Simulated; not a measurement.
# W$_{9}$S$_{16}$ (charge +1): geometry relaxation (part 3 of 3)

The same run, continued: W$_{9}$S$_{16}$ (defect cell, 25 atoms in the cell, total charge +1); DFT PBE+D3(BJ), scalar-relativistic, plane waves, PAW, spin-polarised; cutoff 420 eV, 3×3×2 k-mesh, Gaussian smearing of 0.01 eV, collinear spins. The structure derives from a Materials Project entry. It belongs to a series of runs on one base structure; here: W interstitial, charge +1, atoms relaxed at the host's cell.

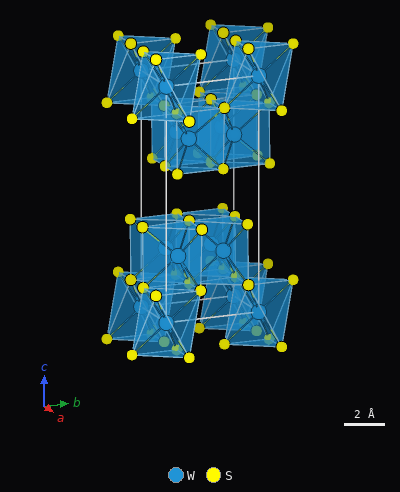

The geometry at step 5 of the log (polyhedral view of the cell of the calculation, seen slightly off an axis; polyhedra are completed across the faces of the cell).

### File populations.tsv, continued
```
10	S	0_3S	-	0.836491	0.837704
10	S	1_3P	-	2.173426	2.169859
11	S	0_3S	-	0.892587	0.893286
11	S	1_3P	-	2.177807	2.175796
12	S	0_3S	-	0.890865	0.890705
12	S	1_3P	-	2.148870	2.144323
13	S	0_3S	-	0.889210	0.887460
13	S	1_3P	-	2.127840	2.127191
14	S	0_3S	-	0.890531	0.890288
14	S	1_3P	-	2.148601	2.141174
15	S	0_3S	-	0.890308	0.889967
15	S	1_3P	-	2.148230	2.141226
16	S	0_3S	-	0.890493	0.890252
16	S	1_3P	-	2.148506	2.140943
17	S	0_3S	-	0.890333	0.889988
17	S	1_3P	-	2.148288	2.141338
18	S	0_3S	-	0.890881	0.890723
18	S	1_3P	-	2.148899	2.144393
19	S	0_3S	-	0.889208	0.887455
19	S	1_3P	-	2.127861	2.127222
20	S	0_3S	-	0.836661	0.837887
20	S	1_3P	-	2.173726	2.170021
21	S	0_3S	-	0.892591	0.893285
21	S	1_3P	-	2.177820	2.175834
22	S	0_3S	-	0.836492	0.837479
22	S	1_3P	-	2.170651	2.164474
23	S	0_3S	-	0.837806	0.838259
23	S	1_3P	-	2.172796	2.165273
24	W	0_5S	-	0.989585	0.989418
24	W	0_6S	-	0.309690	0.283277
24	W	1_5P	-	2.993445	2.993290
24	W	2_5D	-	3.224023	1.975753
```

### Trajectory as extended XYZ (Å, eV, eV/Å), 8 frames, from step=1 to step=8
```
25
Lattice="-3.1541 -5.4630 0.0000 6.3082 0.0000 0.0000 0.0000 0.0000 12.1448" Properties=species:S:1:pos:R:3:forces:R:3 step=1 energy=-107934.40120
W     4.6835   -0.9392    8.8938    0.1380   0.1713   0.2824
W     1.6204   -0.9393    8.8937   -0.2949   0.1423   0.4453
W     3.1519   -3.5922    8.8938    0.1469  -0.2045   0.0521
W    -0.0020   -3.6444    9.0275   -0.2525  -0.0257  -0.2641
W    -0.0023   -1.8762    3.2373    0.1088   0.1207  -0.1019
W     3.1517   -1.8236    3.1034   -0.0592   0.0757  -0.0023
W    -1.5339   -4.5288    3.2371   -0.1743  -0.2640  -0.5280
W     1.5292   -4.5288    3.2370    0.2835  -0.1998  -0.5682
S     4.8219   -0.8946    1.6223   -0.4662  -0.0428   0.3357
S     1.4877   -0.8857    1.6038    0.3943  -0.1492   0.5753
S     3.1659   -3.7225    1.6067   -0.1283   0.4982   0.5551
S    -0.0024   -3.6444    1.5902    0.0328  -0.0519   0.1393
S    -0.0022   -1.8556    7.3865    0.0075  -0.0282   0.0144
S     3.1520   -1.8236    7.3053   -0.0119   0.0304  -0.0632
S    -1.5513   -4.5390    7.3866    0.0333  -0.0105   0.0596
S     1.5470   -4.5390    7.3866   -0.0360   0.0141  -0.0272
S     4.7010   -0.9292    4.7444   -0.0504   0.0017  -0.0346
S     1.6026   -0.9292    4.7444    0.0444   0.0026  -0.0559
S     3.1518   -3.6124    4.7443   -0.0043   0.0371  -0.0569
S    -0.0022   -3.6447    4.8258    0.0038  -0.0638   0.0451
S    -0.0196   -1.7433   10.5020    0.1571  -0.3586  -0.0814
S     3.1520   -1.8235   10.5406   -0.0183  -0.0080  -0.1271
S    -1.6659   -4.6084   10.5205    0.3493   0.3695  -0.4727
S     1.6461   -4.5815   10.4756   -0.0967   0.0199   0.3065
W    -0.0060    0.0109    0.0030   -0.1066  -0.0764  -0.4272
25
Lattice="-3.1541 -5.4630 0.0000 6.3082 0.0000 0.0000 0.0000 0.0000 12.1448" Properties=species:S:1:pos:R:3:forces:R:3 step=2 energy=-107934.48729
W     4.7000   -0.9052    8.9616   -0.1678  -0.1724  -0.0780
W     1.5863   -0.9096    8.9606    0.1692  -0.1163  -0.0713
W     3.1431   -3.5937    8.9270    0.0062   0.1726   0.0388
W    -0.0072   -3.6397    9.0163    0.0323  -0.0736  -0.1312
W     0.0034   -1.8884    3.1981   -0.0037  -0.0569  -0.0238
W     3.1535   -1.8205    3.1052    0.0248   0.0441   0.1489
W    -1.5453   -4.5609    3.1672    0.0587   0.1115   0.0508
W     1.5569   -4.5631    3.1686   -0.0790   0.0993   0.0664
S     4.7911   -0.9259    1.5951    0.0296  -0.0515  -0.0884
S     1.5205   -0.9231    1.5933   -0.0078  -0.0557  -0.1068
S     3.1596   -3.6754    1.5911    0.0130  -0.0543  -0.0059
S     0.0094   -3.6657    1.5578   -0.0407   0.0122  -0.1097
S    -0.0110   -1.8238    7.4206   -0.0155  -0.0811  -0.1049
S     3.1436   -1.7849    7.3766    0.0184  -0.0473  -0.1294
S    -1.5701   -4.5420    7.4108    0.0326   0.1049  -0.1495
S     1.5515   -4.5392    7.4021   -0.0247   0.0653  -0.0480
S     4.7178   -0.9335    4.7166   -0.0114  -0.0926   0.1288
S     1.5935   -0.9301    4.7160    0.0131  -0.0902   0.1523
S     3.1589   -3.6395    4.6971    0.0025   0.0674   0.1934
S     0.0056   -3.6906    4.7564   -0.0127   0.0738   0.1297
S    -0.0111   -1.7931   10.5444   -0.0420   0.1185   0.0243
S     3.1422   -1.8153   10.5645    0.0283   0.0609   0.0900
S    -1.6392   -4.5449   10.5321   -0.0462   0.0175   0.0274
S     1.6186   -4.5417   10.5349    0.0559  -0.0353   0.1070
W     0.0055    0.0116   -0.0020   -0.0332  -0.0209  -0.1107
25
Lattice="-3.1541 -5.4630 0.0000 6.3082 0.0000 0.0000 0.0000 0.0000 12.1448" Properties=species:S:1:pos:R:3:forces:R:3 step=3 energy=-107934.51084
W     4.6943   -0.9120    8.9297   -0.0268  -0.0317  -0.0155
W     1.5957   -0.9121    8.9278    0.0370  -0.0290  -0.0128
W     3.1458   -3.5842    8.9048   -0.0111   0.0089   0.0432
W    -0.0043   -3.6423    8.9945    0.0178  -0.0257  -0.0457
W     0.0022   -1.8895    3.2212   -0.0162   0.0077  -0.0435
W     3.1532   -1.8209    3.1298    0.0107   0.0105   0.0742
W    -1.5461   -4.5596    3.1984    0.0133   0.0422   0.0064
W     1.5507   -4.5600    3.1991   -0.0109   0.0211   0.0126
S     4.7938   -0.9226    1.6134    0.0238  -0.0107  -0.0268
S     1.5169   -0.9214    1.6114   -0.0086  -0.0140  -0.0422
S     3.1577   -3.6850    1.6149    0.0028  -0.0488   0.0205
S     0.0034   -3.6669    1.5791   -0.0131   0.0033  -0.0028
S    -0.0092   -1.8325    7.3914   -0.0002  -0.0046   0.0347
S     3.1459   -1.7906    7.3358    0.0044  -0.0029   0.0485
S    -1.5667   -4.5325    7.3818    0.0016   0.0105   0.0204
S     1.5538   -4.5342    7.3788   -0.0002  -0.0001   0.0500
S     4.7160   -0.9391    4.7460    0.0057  -0.0057  -0.0368
S     1.5931   -0.9371    4.7467   -0.0051  -0.0073  -0.0273
S     3.1559   -3.6340    4.7326   -0.0008  -0.0027  -0.0238
S     0.0017   -3.6828    4.7911   -0.0031   0.0138  -0.0340
S    -0.0100   -1.7823   10.5174   -0.0175   0.0766  -0.0019
S     3.1446   -1.8078   10.5468    0.0050   0.0129  -0.0029
S    -1.6433   -4.5490   10.5098   -0.0257   0.0114   0.0199
S     1.6264   -4.5497   10.5150    0.0374  -0.0117   0.0476
W     0.0056    0.0100   -0.0051   -0.0203  -0.0239  -0.0620
25
Lattice="-3.1541 -5.4630 0.0000 6.3082 0.0000 0.0000 0.0000 0.0000 12.1448" Properties=species:S:1:pos:R:3:forces:R:3 step=4 energy=-107934.50736 accepted=F
W     4.6895   -0.9078    8.9319    0.0063   0.0833   0.0196
W     1.6009   -0.8895    8.9305   -0.0498  -0.0288   0.0351
W     3.1331   -3.5672    8.9240    0.0609  -0.0152  -0.0230
W     0.0046   -3.6472    8.9984   -0.0170   0.0416   0.0168
W     0.0022   -1.8931    3.2046   -0.0042  -0.0380   0.0132
W     3.1606   -1.8375    3.1334   -0.0162  -0.0035  -0.0878
W    -1.5438   -4.5663    3.1931   -0.0101  -0.0281   0.0137
W     1.5417   -4.5673    3.1917    0.0377  -0.0164   0.0124
S     4.7875   -0.9301    1.6002   -0.0328  -0.0225   0.0452
S     1.5351   -0.9364    1.6044   -0.0304   0.0388   0.0057
S     3.1530   -3.7108    1.6111    0.0217   0.1140   0.0625
S    -0.0042   -3.6735    1.5669    0.0306   0.0078   0.0209
S    -0.0038   -1.8290    7.4019   -0.0035   0.0006  -0.0106
S     3.1421   -1.7852    7.3418   -0.0148   0.0309   0.0101
S    -1.5758   -4.5099    7.3906    0.0126  -0.0002   0.0092
S     1.5606   -4.5317    7.3867   -0.0295   0.0166  -0.0132
S     4.7222   -0.9454    4.7388   -0.0302  -0.0099  -0.0013
S     1.5923   -0.9463    4.7377    0.0287  -0.0073   0.0021
S     3.1526   -3.6510    4.7279    0.0048   0.0259   0.0007
S    -0.0004   -3.6795    4.7839   -0.0066  -0.0078  -0.0283
S    -0.0091   -1.7691   10.5020    0.0047  -0.0404   0.0429
S     3.1386   -1.7802   10.5601    0.0060  -0.0689  -0.0352
S    -1.6513   -4.5143   10.5207    0.0716  -0.0918   0.0106
S     1.6274   -4.5509   10.5382   -0.0600   0.0368  -0.0536
W     0.0214   -0.0189   -0.0083    0.0192  -0.0174  -0.0675
25
Lattice="-3.1541 -5.4630 0.0000 6.3082 0.0000 0.0000 0.0000 0.0000 12.1448" Properties=species:S:1:pos:R:3:forces:R:3 step=5 energy=-107934.51295
W     4.6890   -0.9150    8.9323   -0.0032  -0.0004  -0.0002
W     1.5986   -0.9138    8.9321   -0.0017   0.0013   0.0113
W     3.1436   -3.5869    8.9230    0.0042   0.0084  -0.0200
W    -0.0016   -3.6426    8.9992    0.0079  -0.0205  -0.0124
W     0.0029   -1.8830    3.2037    0.0011  -0.0091   0.0254
W     3.1537   -1.8257    3.1279   -0.0210   0.0195   0.0114
W    -1.5423   -4.5551    3.1946    0.0018  -0.0041   0.0129
W     1.5487   -4.5564    3.1941   -0.0022   0.0071  -0.0100
S     4.7836   -0.9182    1.6047    0.0192  -0.0262  -0.0044
S     1.5298   -0.9152    1.6012   -0.0144  -0.0109  -0.0087
S     3.1599   -3.6936    1.6116    0.0124   0.0152   0.0058
S     0.0029   -3.6636    1.5700    0.0007   0.0042  -0.0014
S    -0.0095   -1.8333    7.3976    0.0022   0.0002  -0.0025
S     3.1439   -1.8004    7.3444   -0.0021  -0.0003  -0.0058
S    -1.5682   -4.5298    7.3918   -0.0079  -0.0041  -0.0044
S     1.5555   -4.5345    7.3890    0.0037   0.0002  -0.0104
S     4.7181   -0.9383    4.7363   -0.0027  -0.0027   0.0005
S     1.5924   -0.9367    4.7380    0.0040   0.0047  -0.0052
S     3.1560   -3.6362    4.7289    0.0056   0.0042   0.0012
S     0.0029   -3.6702    4.7825    0.0025   0.0031  -0.0029
S    -0.0140   -1.7750   10.5157   -0.0093  -0.0219  -0.0078
S     3.1436   -1.8065   10.5572   -0.0007  -0.0058  -0.0036
S    -1.6345   -4.5497   10.5188   -0.0172   0.0257   0.0064
S     1.6173   -4.5564   10.5274    0.0223   0.0099   0.0159
W     0.0047   -0.0021   -0.0099   -0.0052   0.0023   0.0087
25
Lattice="-3.1541 -5.4630 0.0000 6.3082 0.0000 0.0000 0.0000 0.0000 12.1448" Properties=species:S:1:pos:R:3:forces:R:3 step=6 energy=-107934.50919 accepted=F
W     4.6843   -0.9060    8.9328   -0.0046   0.0075   0.0157
W     1.5869   -0.9027    8.9391    0.0466  -0.0111  -0.0406
W     3.1386   -3.5717    8.9140   -0.0111  -0.0641   0.0399
W    -0.0036   -3.6488    8.9965   -0.0361   0.0560   0.0203
W     0.0101   -1.8966    3.2132    0.0056   0.0547  -0.0487
W     3.1496   -1.8226    3.1288    0.0430  -0.0543  -0.0128
W    -1.5344   -4.5628    3.1951   -0.0021  -0.0070  -0.0277
W     1.5618   -4.5663    3.1877   -0.0474   0.0041   0.0387
S     4.7983   -0.9450    1.6082   -0.0185   0.1114  -0.0073
S     1.5221   -0.9255    1.5994    0.0388   0.0160   0.0187
S     3.1783   -3.6922    1.6120   -0.0671  -0.0194  -0.0024
S     0.0119   -3.6716    1.5709    0.0172  -0.0336   0.0015
S    -0.0139   -1.8328    7.4006   -0.0082   0.0127   0.0120
S     3.1344   -1.7830    7.3438   -0.0046   0.0240   0.0014
S    -1.5758   -4.5268    7.3896    0.0106   0.0189  -0.0024
S     1.5561   -4.5314    7.3840   -0.0208   0.0152  -0.0099
S     4.7209   -0.9439    4.7358    0.0104  -0.0069   0.0091
S     1.5932   -0.9374    4.7424    0.0109  -0.0210   0.0233
S     3.1630   -3.6365    4.7261   -0.0013  -0.0201  -0.0081
S     0.0149   -3.6850    4.7832    0.0111  -0.0252   0.0074
S    -0.0271   -1.7802   10.5145    0.0458   0.0323  -0.0033
S     3.1367   -1.7972   10.5556   -0.0079   0.0386   0.0077
S    -1.6522   -4.5259   10.5207    0.0372  -0.0913  -0.0191
S     1.6257   -4.5412   10.5273   -0.0338  -0.0332  -0.0148
W    -0.0030   -0.0049   -0.0092   -0.0138  -0.0046   0.0013
25
Lattice="-3.1541 -5.4630 0.0000 6.3082 0.0000 0.0000 0.0000 0.0000 12.1448" Properties=species:S:1:pos:R:3:forces:R:3 step=7 energy=-107934.51362
W     4.6880   -0.9113    8.9320   -0.0001  -0.0066   0.0013
W     1.5965   -0.9105    8.9326   -0.0046   0.0008   0.0010
W     3.1422   -3.5832    8.9186    0.0015   0.0053  -0.0015
W    -0.0026   -3.6444    8.9976   -0.0013  -0.0007  -0.0006
W     0.0051   -1.8868    3.2081   -0.0028  -0.0034   0.0015
W     3.1528   -1.8247    3.1290    0.0005   0.0002   0.0011
W    -1.5405   -4.5584    3.1953    0.0004   0.0052  -0.0020
W     1.5510   -4.5592    3.1939    0.0050  -0.0019  -0.0017
S     4.7888   -0.9249    1.6069    0.0058   0.0030  -0.0029
S     1.5269   -0.9192    1.6013    0.0001  -0.0037   0.0000
S     3.1634   -3.6931    1.6131   -0.0031   0.0014   0.0010
S     0.0051   -3.6662    1.5715   -0.0010   0.0000  -0.0002
S    -0.0106   -1.8324    7.3982    0.0003  -0.0001  -0.0011
S     3.1422   -1.7948    7.3430    0.0008   0.0007   0.0006
S    -1.5703   -4.5288    7.3895    0.0007   0.0005   0.0015
S     1.5549   -4.5329    7.3856    0.0000   0.0003   0.0036
S     4.7189   -0.9403    4.7376   -0.0002  -0.0001  -0.0005
S     1.5934   -0.9375    4.7406   -0.0001  -0.0003  -0.0019
S     3.1580   -3.6369    4.7284   -0.0004  -0.0002   0.0016
S     0.0053   -3.6750    4.7839   -0.0005  -0.0005  -0.0002
S    -0.0164   -1.7765   10.5142    0.0024  -0.0002  -0.0013
S     3.1420   -1.8038   10.5553    0.0007   0.0009   0.0003
S    -1.6404   -4.5439   10.5182   -0.0017  -0.0004  -0.0011
S     1.6206   -4.5514   10.5269    0.0047   0.0017   0.0014
W     0.0026   -0.0022   -0.0092   -0.0073  -0.0016   0.0001
25
Lattice="-3.1541 -5.4630 0.0000 6.3082 0.0000 0.0000 0.0000 0.0000 12.1448" Properties=species:S:1:pos:R:3:forces:R:3 step=8 energy=-107934.51364
W     4.6883   -0.9114    8.9324   -0.0016   0.0040  -0.0004
W     1.5960   -0.9099    8.9327    0.0030   0.0007   0.0001
W     3.1426   -3.5817    8.9183   -0.0028  -0.0064   0.0005
W    -0.0028   -3.6443    8.9977   -0.0025   0.0006   0.0002
W     0.0048   -1.8880    3.2085    0.0018   0.0046  -0.0006
W     3.1529   -1.8247    3.1289    0.0019  -0.0011   0.0009
W    -1.5408   -4.5585    3.1948    0.0019  -0.0026  -0.0007
W     1.5515   -4.5599    3.1938   -0.0025   0.0000   0.0000
S     4.7895   -0.9255    1.6069    0.0028   0.0020  -0.0019
S     1.5262   -0.9201    1.6014    0.0004  -0.0021   0.0012
S     3.1631   -3.6928    1.6129   -0.0020   0.0001   0.0008
S     0.0054   -3.6671    1.5714   -0.0012   0.0002   0.0000
S    -0.0106   -1.8324    7.3981    0.0002  -0.0002   0.0007
S     3.1422   -1.7934    7.3429    0.0007   0.0001   0.0012
S    -1.5704   -4.5283    7.3895    0.0004   0.0007   0.0000
S     1.5552   -4.5327    7.3863    0.0002   0.0003  -0.0006
S     4.7189   -0.9408    4.7377    0.0002  -0.0004  -0.0007
S     1.5932   -0.9377    4.7401   -0.0005  -0.0005   0.0010
S     3.1581   -3.6370    4.7285   -0.0002  -0.0002  -0.0006
S     0.0054   -3.6763    4.7839   -0.0007  -0.0001  -0.0003
S    -0.0161   -1.7768   10.5144    0.0023   0.0010  -0.0001
S     3.1419   -1.8028   10.5556    0.0007   0.0001  -0.0001
S    -1.6411   -4.5434   10.5182    0.0003   0.0002  -0.0004
S     1.6215   -4.5505   10.5265    0.0035   0.0004   0.0012
W     0.0021   -0.0021   -0.0091   -0.0064  -0.0015  -0.0015
```

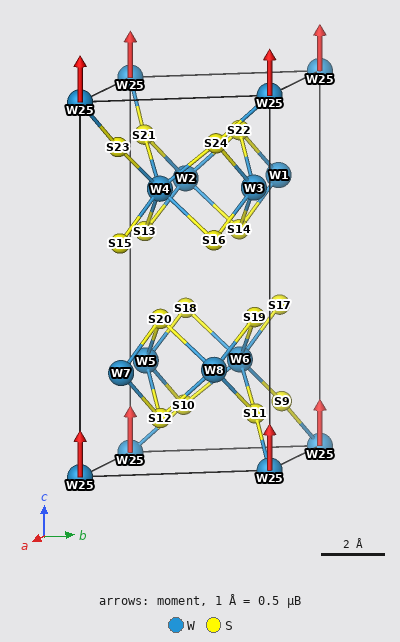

Magnetic moments of the sites as red arrows (ball-and-stick view of the cell of the calculation, seen slightly off an axis; atoms are numbered from 1 in the order of the input); small moments hardly show. The run is collinear, so the axis drawn is arbitrary. Site moments: W25 (0.77 μB). They are counted near the atoms and needn't add up to the moment of the cell.

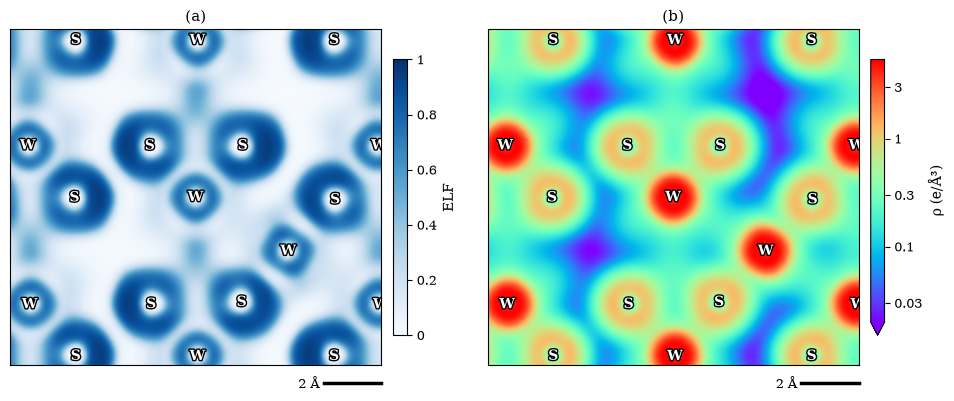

(a) ELF; (b) valence pseudo-density on the (110) plane of the calculation cell. W–S (2.39 Å): the density is about 0.65 e/Å³ at the midpoint; the ELF is about 0.45 at the midpoint. W–S (2.41 Å): ρ is about 0.61 e/Å³ halfway; the ELF is about 0.45 at the midpoint. Away from the nuclei the density in this plane falls to 0.01 e/Å³ at its lowest. The ELF has a maximum of about 0.55 in the space between the atoms. The strong features right at W lie inside the PAW spheres (semicore, d or f shells) and say nothing about bonding. The plotted fields are those of the smooth pseudo-waves, so they aren't physical inside the PAW spheres.

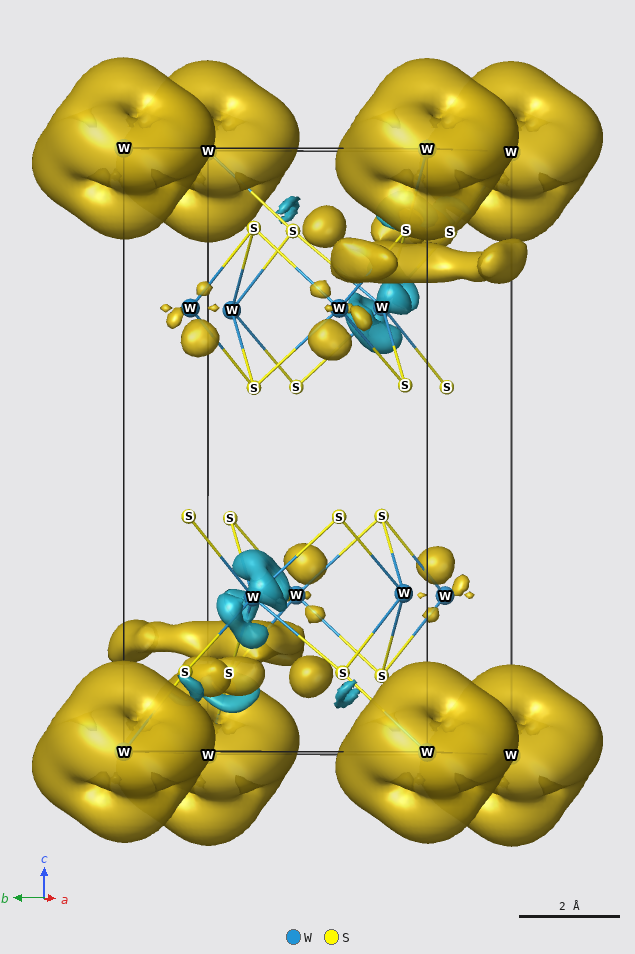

Isosurfaces of the spin density (up minus down) at +0.008 (yellow) and −0.008 e/Å³ (cyan), seen at an oblique angle. Sticks mark near contacts. The outline is the calculation cell. The largest spin moments sit on W: +0.8 μB in one cell of 25 atoms. The cell of the calculation (25 atoms) carries 1.4 μB net.

### Key numbers

| quantity | value |
| --- | --- |
| outcome | converged |
| electrons treated | 221 |
| free energy | −107934.5136 eV |
| Fermi energy | 13.794 eV |
| gap on the k-point mesh | none (metallic) |
| net moment of the cell | 1.44 μB |
| integrated absolute moment | 1.83 μB |
| final volume | 418.53 Å³ |
| largest force (length of the vector) at the end | 0.007 eV/Å |
| hardware | 4 threads of Arm Neoverse V1, 24 GiB of memory available, shared host |
| wall time | 10 min (CPU time 41 min) |
| peak memory | 1.9 GiB |

The cell is charged and computed with a neutralising background, so its energy and pressure depend on the cell and aren't those of a real crystal. Spin–orbit coupling is left out, which matters for W.
